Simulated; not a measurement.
System: RbAlF₄, space group P4/mmm (No. 123).

Input of the run:
```
crystal:
  lattice:
    - [3.6580863127, 0.0, 0.0]
    - [0.0, 3.6580863127, 0.0]
    - [0.0, 0.0, 6.2645282818]
  atoms:
    - { symbol: Rb, position: [0.5, 0.5, 0.5] }
    - { symbol: Al, position: [0.0, 0.0, 0.0] }
    - { symbol: F, position: [0.5, 0.0, 0.0] }
    - { symbol: F, position: [0.0, 0.5, 0.0] }
    - { symbol: F, position: [0.0, 0.0, 0.281398702] }
    - { symbol: F, position: [0.0, 0.0, 0.718601298] }
kpoints:
  mp_grid: { grid: [6, 6, 4] }
hamiltonian:
  xc: r2scan
scf:
  occupations: { method: fixed }
dielectric: {}
```

Launched with:
```bash
dft run input.yaml --threads 2 --pin off --max-ram 18432MiB --backend cpu --events-out ev --progress --plain --runs-dir out
```

How it was computed, with an electronic-structure code: Born effective charges by linear response at the zone centre, in units of the proton charge, Cartesian axes of the given cell; DFT, r2SCAN, plane waves, PAW. Level: r2SCAN, no spin polarisation.

periodic directions 3; potentials PAW; wave cutoff 500 eV; k mesh 6×6×4.

Predict the mean Born effective charge of each atom. The cases: Rb; Al; F 1; F 2; F 3; F 4.

The largest in size is that of Al, 2.92 e, and the charges add up to 0.00 e. F 1 and F 2 are equally anisotropic; for F 1: its diagonal components run from −1.64 to −0.71 e. The Born charge xx, in e, is 1.259 for Rb, 2.971 for Al, −1.639 for F 1, −0.714 for F 2, −0.938 for F 3 and −0.938 for F 4. The Born charge zz, in e, is 1.201 for Rb, 2.824 for Al, −0.771 for F 1, −0.771 for F 2, −1.241 for F 3 and −1.241 for F 4.

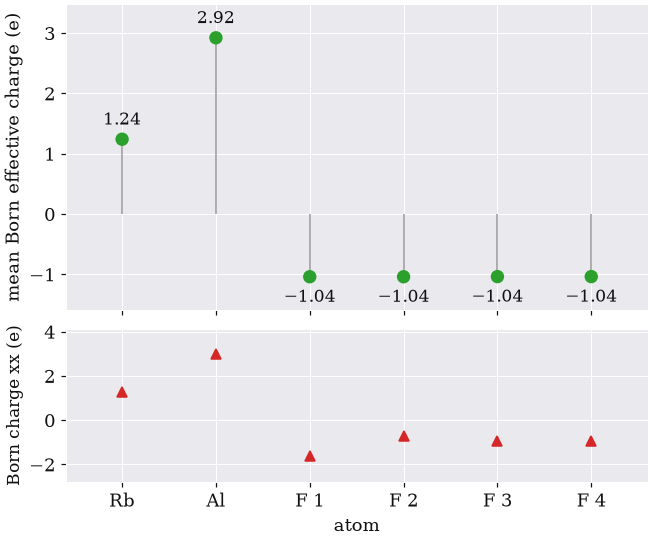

Cost: the run behind this (6 atoms in its input) needed 46 s (wall time) on 2 threads of AMD EPYC 7R13 (Zen 3), with a peak memory of 1.3 GiB. The host was shared, and the program was a development build.
